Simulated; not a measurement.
LaOF

Input

```
crystal:
  lattice:
    - [2.0068429415, 1.1586513125, 6.6886469823]
    - [-2.0068429415, 1.1586513125, 6.6886469823]
    - [0.0, -2.317302625, 6.6886469823]
  atoms:
    - { symbol: La, position: [0.2582556581, 0.2582556581, 0.2582556581] }
    - { symbol: La, position: [0.7417443419, 0.7417443419, 0.7417443419] }
    - { symbol: O, position: [0.3768782404, 0.3768782404, 0.3768782404] }
    - { symbol: O, position: [0.6231217596, 0.6231217596, 0.6231217596] }
    - { symbol: F, position: [0.1289602067, 0.1289602067, 0.1289602067] }
    - { symbol: F, position: [0.8710397933, 0.8710397933, 0.8710397933] }
basis:
  ecutwfc: 420
kpoints:
  mp_grid: { grid: [9, 9, 9] }
hamiltonian:
  xc: pbesol
scf:
  occupations: { method: fixed }
output:
  forces: true
  stress: true
  eigenvalues: true
  write_density: true
  write_potential: true
  elf: true
  volumetric_format: npy
relax:
  adjacent_minimum: "off"
  f_tol: 0.001
  max_steps: 60
  cell: { stress_tol: 0.01 }
```

Command:

```sh
dft run input.yaml --threads 2 --pin off --max-ram 5120MiB --backend cpu --events-out ev --progress --plain --runs-dir out
```

Below, planes, directions and counts refer to the conventional cell (a = 4.01 Å, b = 4.01 Å, c = 20.07 Å, α = 90.00°, β = 90.00°, γ = 120.00°).

The fields are those of the run's last geometry, not of the input's.

Space group R-3m.

These are results of DFT PBEsol, scalar-relativistic, plane waves, PAW, not measurements.

**What will maps of the valence pseudo-density and electron localisation function show?**

La–O (2.38 Å): ρ at the midpoint is about 0.5 e/Å³; the ELF is about 0.25 at the midpoint: a largely ionic contact.

**Does the calculation give a band gap?**

It is gapped, with a Kohn–Sham gap of 4.2 eV at the computed k-points (the band edges may lie off the mesh, which would make the gap smaller).

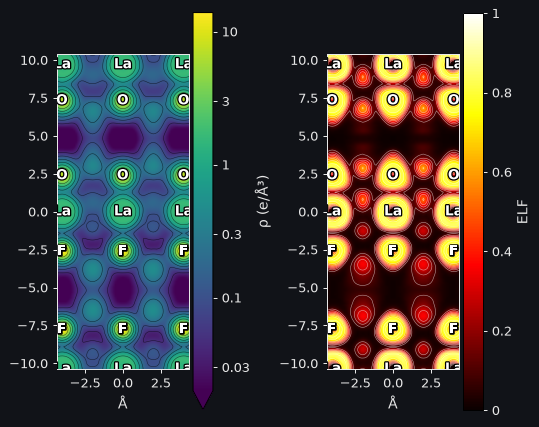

Computed valence pseudo-density and electron localisation function on the (100) plane of the conventional cell, in this order. 

Core electrons are frozen (PAW), and the valence fields are smoothed inside the atomic spheres.

Cost: the PBEsol cell relaxation behind this (6 atoms in its input) took 37 s of wall time on 2 threads (processor not recorded). The program was a development build.
